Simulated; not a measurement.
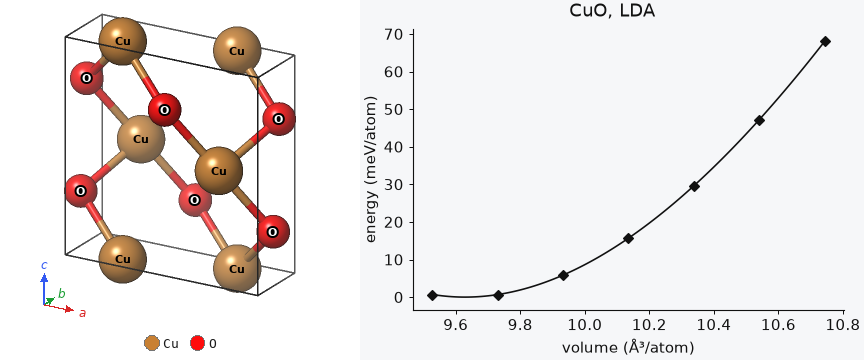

The plot gives the computed energy against volume for CuO, space group C2/c (No. 15). The conventional cell is drawn beside the plot.

Structure:
```cif
data_structure
_symmetry_space_group_name_H-M 'P 1'
_symmetry_Int_Tables_number 1
_cell_length_a 2.9005
_cell_length_b 2.9005
_cell_length_c 5.1288
_cell_angle_alpha 97.690
_cell_angle_beta 97.690
_cell_angle_gamma 72.315
_cell_volume 40.54
loop_
_atom_site_label
_atom_site_type_symbol
_atom_site_fract_x
_atom_site_fract_y
_atom_site_fract_z
_atom_site_occupancy
Cu1 Cu 0.50000 0.00000 0.50000 1
Cu2 Cu 0.00000 0.50000 0.00000 1
O1 O 0.41840 0.58160 0.75000 1
O2 O 0.58160 0.41840 0.25000 1
```

Computed with an electronic-structure code: all-electron LAPW DFT, no spin polarisation; energies at scaled volumes of the given cell, shape and fractions fixed, counted from the fit's minimum, third-order Birch-Murnaghan fit. Level: LDA.

- k mesh: 10×10×5
- occupations: Fermi–Dirac
- smearing width: 0.05 eV
- potentials: all electron LAPW, scalar relativistic
- program settings: basis error eV/atom 0.002

From this curve and the settings, what does the calculation give for the pressure at the same points?

The pressure falls from 2.28 GPa at volume 9.53 Å³/atom to −17.65 GPa at 10.74 Å³/atom, and changes sign near 9.63 Å³/atom.

```csv
volume (Å³/atom),pressure (GPa)
9.53,2.28
9.73,-2.11
9.93,-6.00
10.13,-9.46
10.34,-12.53
10.54,-15.24
10.74,-17.65
```

Limits of the calculation: the atomic fractions, and in a volume scan the shape, are frozen while scaling, which makes layered, chain and framework solids too stiff.

Timing: a run of the LDA equation of state behind this (4 atoms in its input) took 2.8 min of wall time on 2 threads of Intel Xeon 6975P-C (Granite Rapids). The host was shared, so the time is rough. The program was a development build.
